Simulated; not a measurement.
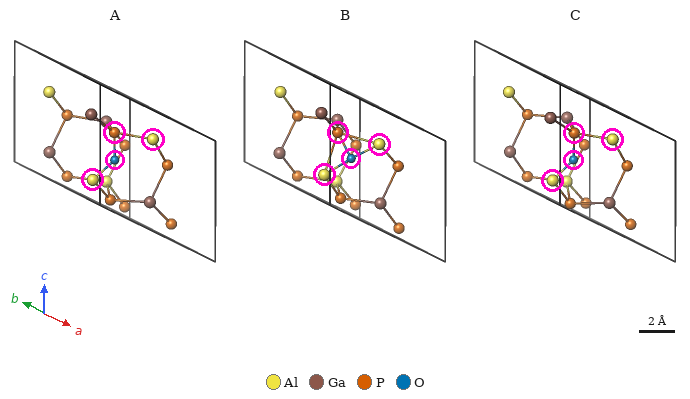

3 geometries from a converged minimum-energy path of a defect cell of composition Al₄Ga₄P₈O (17 atoms in the cell), shuffled. A ball-and-stick model of the simulation cell (origin moved), seen from a free direction. The atoms that move most are ringed. Bonds to atoms that aren't drawn are left out.

Level of theory: DFT PBE, scalar-relativistic, plane waves, PAW. Settings: plane-wave cutoff 420 eV; k-point mesh 3 × 3 × 3; Gaussian smearing 0.02 eV; 3 movable images; climbing image.

Q: Which frame is the top of the path?

A: B. In order along the path, whose images run from 0 to 4: B (image 2, +0.64 eV), A (image 3, +0.02 eV), C (image 4, 0.00 eV). The O atom travels furthest, 1.05 Å from end to end, along [−1 0 −1], on a path that bends up to 0.63 Å away from the straight line. It doesn't move alone: P (0.65 Å) moves with it.

Limits of the set-up: the periodic images lie only 7.8 Å apart, so the values are limited by the cell's size.

A run of the PBE path search behind this (17 atoms in its input) took 7.3 min of wall time on 4 threads of AMD EPYC 7R43 (Zen 3), with a peak memory of 2 GiB. The host was shared, so the time is rough. The program was a development build.
